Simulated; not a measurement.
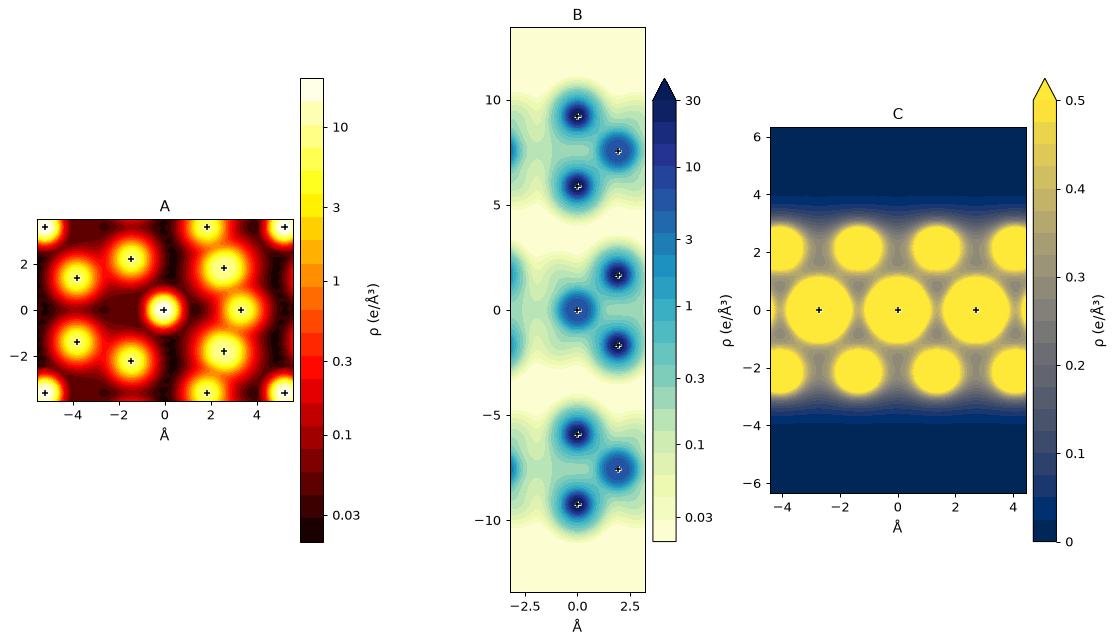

The valence electron density of 3 systems, each on a plane through atoms (crosses mark nuclei in the plane).

All numbers below come from DFT PBE, scalar-relativistic, plane waves, PAW.

System 1: Ru (slab), the (010) plane of the calculation cell, a cut from vacuum to vacuum. Not relaxed (largest force component 1.0 eV/Å); computed without spin polarisation.

```
Ru
1.0
     2.72003    0.00000    0.00000
    -1.36001    2.35561    0.00000
     0.00000    0.00000   19.29677
Ru
3
Direct
  0.33333 0.66667 0.38867
  0.66667 0.33333 0.50000
  0.33333 0.66667 0.61133
```

System 2: MoSe2 (slab), the (110) plane of the calculation cell, a cut from vacuum to vacuum. Computed without spin polarisation.

```
CELL_PARAMETERS angstrom
3.32038 0.00000 0.00000
-1.66019 2.87554 0.00000
0.00000 0.00000 58.16008
ATOMIC_POSITIONS crystal
Se 0.33333 0.66667 0.34117
Mo 0.66667 0.33333 0.36986
Se 0.33333 0.66667 0.39855
Se 0.66667 0.33333 0.47131
Mo 0.33333 0.66667 0.50000
Se 0.66667 0.33333 0.52869
Se 0.33333 0.66667 0.60145
Mo 0.66667 0.33333 0.63014
Se 0.33333 0.66667 0.65883
```

System 3: NaIrO3, the (100) plane of the conventional cell. Space group Cmcm; a structure from a database of computed crystals, not necessarily the ambient phase; computed without spin polarisation.

```
Na Ir O
1.0
     3.10190    0.00000    0.00000
     0.00000   10.41278    0.00000
     0.00000    0.00000    7.21806
Na Ir O
4 4 12
Direct
  0.00000 0.75234 0.75000
  0.50000 0.25234 0.75000
  0.00000 0.24766 0.25000
  0.50000 0.74766 0.25000
  0.00000 0.50000 0.00000
  0.50000 0.00000 0.00000
  0.00000 0.50000 0.50000
  0.50000 0.00000 0.50000
  0.00000 0.42860 0.75000
  0.50000 0.92860 0.75000
  0.00000 0.57140 0.25000
  0.50000 0.07140 0.25000
  0.00000 0.11284 0.94343
  0.50000 0.61284 0.94343
  0.00000 0.88716 0.05657
  0.50000 0.38716 0.05657
  0.00000 0.11284 0.55657
  0.50000 0.61284 0.55657
  0.00000 0.88716 0.44343
  0.50000 0.38716 0.44343
```

### Match each panel to its system.

Panel A is system 3, NaIrO3: the plane holds Na, Ir and O. Ir–O (1.95 Å): the density is about 1 e/Å³ at the midpoint. Panel B is system 2, MoSe2: the plane holds Se and Mo. Mo–Se (2.54 Å): ρ is about 0.52 e/Å³ halfway. Panel C is system 1, Ru: the plane holds Ru. Ru–Ru (2.72 Å): the density is about 0.38 e/Å³ at the midpoint.

Wall-clock times: PBE single point (3 atoms), 13 s on one thread; PBE cell relaxation (2 runs, 9 to 10 atoms), 2.9 to 4.9 min each on 4 threads. They ran on Arm Neoverse V1 or Arm Neoverse V2. Launch command of the longest: `dft run input.yaml --threads 4 --pin off --max-ram 10240MiB --backend cpu --events-out ev --progress --plain --runs-dir out`. Each time covers all that its run computed. The hosts were shared, and the program was a development build.
